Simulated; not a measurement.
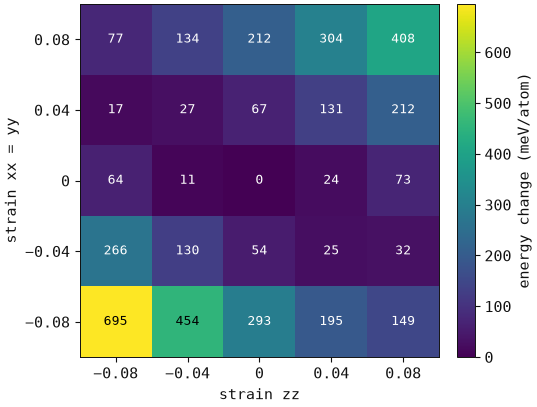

Plotted: map of the energy change over strain zz and strain xx = yy.

Calculation: biaxial strain in the xy plane and strain along z of a crystal, fractional coordinates fixed, by plane-wave density functional theory with PAW datasets, free energies less that of the undisturbed cell, pressure positive in compression. Level: PBEsol, no spin polarisation.

### For which of these solids was it computed?
A. Rb, Im-3m (No. 229), 88.4 Å³/atom
B. Pd, Fm-3m (No. 225), 14.7 Å³/atom
C. Pb, Fm-3m (No. 225), 30.1 Å³/atom

B, Pd: energy change from 0 meV/atom to 695 meV/atom. The others give: Rb, energy change from −0.01 meV/atom to 46.54 meV/atom; Pb, energy change from 0 meV/atom to 345 meV/atom.

For Pb, limits of the calculation: reference crystal is not relaxed.

For Pd, limits of the calculation: reference crystal is not relaxed.

For Rb, limits of the calculation: reference crystal is not relaxed.

Cost: 75 of the runs behind this (PBEsol single point) took 2.6 to 11 s of wall time each (median 7.1 s), on one thread of Arm Neoverse V1. The hosts were shared, so the times are rough. The program was a development build.
